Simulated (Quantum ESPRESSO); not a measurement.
**A series of single points on Bi2Te2Se**

System: Bi2Te2Se (R-3m, 5 atoms in the cell).
Method: Kohn-Sham DFT of a periodic cell, PBE, GBRV 1.5 PBE, no spin polarisation (Quantum ESPRESSO 7.5).

The 7 runs differ only in the geometry, by an even scaling of the cell at fixed fractional positions. The structure derives from a Materials Project entry.

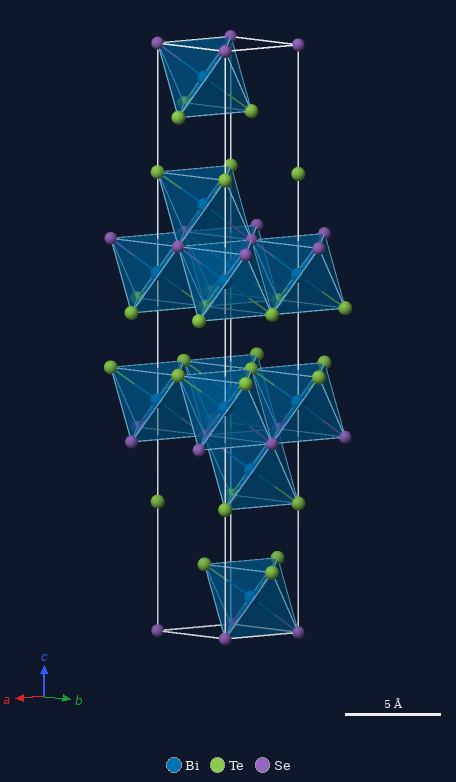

Figure 1. The structure of run 4 (polyhedral view of the cell 3 times as large as that of the calculation, set on its symmetry axes, seen at an oblique angle; polyhedra are completed across the faces of the cell).

**Input of run 4**
```
&CONTROL
  calculation = 'scf'
  prefix = 'pwscf'
  outdir = './tmp'
  pseudo_dir = './pseudo'
  tprnfor = .true.
  tstress = .true.
  disk_io = 'nowf'
/
&SYSTEM
  ibrav = 0
  nat = 5
  ntyp = 3
  ecutwfc = 45
  ecutrho = 360
  nbnd = 33
  occupations = 'smearing'
  smearing = 'fd'
  degauss = 0.00367493
/
&ELECTRONS
  conv_thr = 1d-09
  electron_maxstep = 120
  mixing_beta = 0.5
/
ATOMIC_SPECIES
Bi   208.9804 bi_pbe_v1.uspp.F.UPF
Te   127.6000 te_pbe_v1.uspp.F.UPF
Se    78.9710 se_pbe_v1.uspp.F.UPF
CELL_PARAMETERS angstrom
   2.1609687617    1.2476358963   10.5855712543
  -2.1609687617    1.2476358963   10.5855712543
   0.0000000000   -2.4952717926   10.5855712543
ATOMIC_POSITIONS crystal
Bi     0.3917212400    0.3917212400    0.3917212400
Bi     0.6082787600    0.6082787600    0.6082787600
Te     0.7804048700    0.7804048700    0.7804048700
Te     0.2195951300    0.2195951300    0.2195951300
Se     0.0000000000    0.0000000000    0.0000000000
K_POINTS automatic
7 7 7 0 0 0
```

Command:
```bash
OMP_NUM_THREADS=1 mpirun -n 2 pw.x -nk 2 -in pw.in > pw.out
```

Run 3 differs from it as follows:
```diff
-   2.1609687617    1.2476358963   10.5855712543
-  -2.1609687617    1.2476358963   10.5855712543
-   0.0000000000   -2.4952717926   10.5855712543
+   2.1464651786    1.2392622487   10.5145250113
+  -2.1464651786    1.2392622487   10.5145250113
+   0.0000000000   -2.4785244974   10.5145250113
```

**Results, with one run withheld**

```tsv
run	volume per atom (Å³)	free energy per atom, from the lowest run given (meV)	pressure (GPa)	gap on the mesh (eV)
1	32.193	33.95	4.36	0.44
2	32.878	17.92	3.03	0.45
3	33.563	?	?	?
4	34.248	1.47	0.76	0.48
5	34.933	0.00	−0.20	0.49
6	35.618	2.42	−1.06	0.50
7	36.303	8.33	−1.83	0.51
```

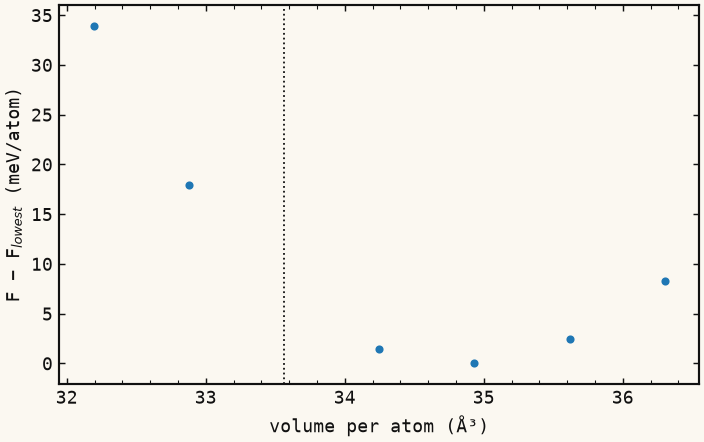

Figure 2. Free energy per atom of the runs given; the dotted line marks run 3.

What should run 3 give?

A cubic polynomial in V^(−2/3) (the Birch–Murnaghan form), fitted to the 6 runs given, misses them by under 0.01 meV per atom. With x = V^(−2/3) − 0.09471 Å⁻², it reads F = 1.1721 + 2521.1 x + 1.3163e+06 x² + 3.4605e+06 x³ (meV per atom). At run 3 it gives 7.28 meV per atom, and the run itself gives 7.28. The slope of the fit gives a pressure −dF/dV of 1.90 GPa there, and the run prints 1.83 GPa. The two needn't agree exactly: the fit is approximate, and the printed stress is taken on a finite basis. The fit has its minimum at 34.838 Å³ per atom, where V d²F/dV² gives 46.9 GPa. Cell shape and fractional positions are held, so this is the stiffness under even scaling; the relaxed bulk modulus wasn't computed and can be far lower in a crystal of layers, chains or molecules like this one. The gap on the mesh goes, without turning, from 0.44 eV in run 1 to 0.51 eV in run 7; run 3 has 0.47 eV. These are gaps of this functional on this mesh, which can miss the band edges; they aren't the measured gap.

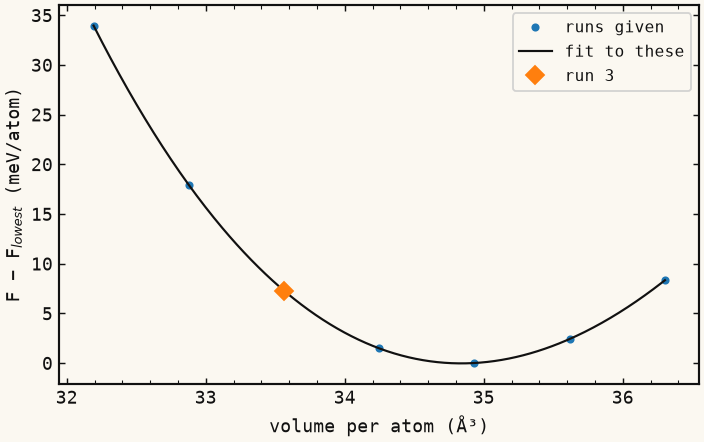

Figure 3. The fit and the withheld run.

**Some lines of the output (run 3)**
```
[...]
     total energy              =    -466.84300941 Ry
     total energy              =    -467.13563286 Ry
     total energy              =    -467.25523974 Ry
     total energy              =    -467.25786044 Ry
     total energy              =    -467.25808451 Ry
     total energy              =    -467.25811677 Ry
     total energy              =    -467.25812879 Ry
     total energy              =    -467.25812920 Ry
     total energy              =    -467.25812926 Ry
     the Fermi energy is     7.1203 ev
!    total energy              =    -467.25812926 Ry
     The total energy is F=E-TS. E is the sum of the following terms:
     Computing stress (Cartesian axis) and pressure
          total   stress  (Ry/bohr**3)                   (kbar)     P=       18.31
```

Notes on the run: negative rho. Spin–orbit coupling is left out, which matters for Bi.

Time and hardware: 7 timed runs behind this (PBE single point; inputs of 5 atoms) took 6.7 to 7.4 min of wall time each (median 7.1 min), on 2 MPI ranks of Arm Neoverse V2. The hosts were shared, so the times are rough.
